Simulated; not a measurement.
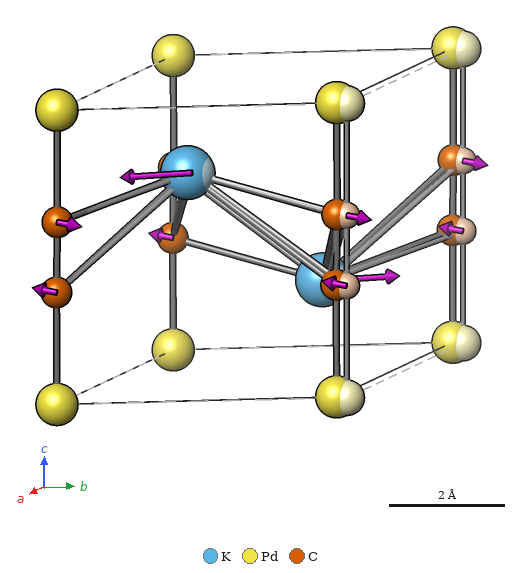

Solid K2PdC2 (built on the database structure type) at its r2SCAN-relaxed geometry, drawn pale, and a changed version of it, drawn solid. The purple arrows show how the atoms are displaced (without the part that the change of the cell carries along), magnified 50 times. Style: ball-and-stick. Shown: the cell of the calculation, slightly off an axis.

These are results of DFT, r2SCAN, plane waves, PAW, not measurements. (plane-wave cutoff 500 eV; k-point mesh 6 × 6 × 6; occupations fixed; no spin polarisation)

### What was done to the structure, and with what result?

The cell is strained by −4.3 % along [1 2 0] and none across it (volume −4.3 %). The atoms were relaxed with r2SCAN under that strain, and this is a single point on that geometry. It costs 6.0 meV per atom. The pressure goes from 0.0 to 1.1 GPa. The principal stresses (compression positive) are 1.9 GPa roughly along [1 2 0], 1.0 GPa along a, 0.4 GPa roughly along c. The largest forces, 0.063 eV/Å, act on 2 C atoms of the calculation's cell. Near-neighbour distances before and after: C–K 3.444 → 3.348 to 3.408 Å, C–K 2.995 → 2.906 to 2.946 Å. The space group (tolerance 0.01 Å) goes from P-3m1 (No. 164) to C2/m (No. 12).

Run times: of two timed runs behind this (r2SCAN single point; inputs of 5 atoms), the shorter took 5.6 s of wall time and the longer 8.2 s, on 4 threads of Arm Neoverse V1. Launch command: `dft run input.yaml --threads 4 --pin off --max-ram 4608MiB --backend cpu --events-out ev --progress --plain --runs-dir out`. The hosts were shared with other jobs. The program was a development build.
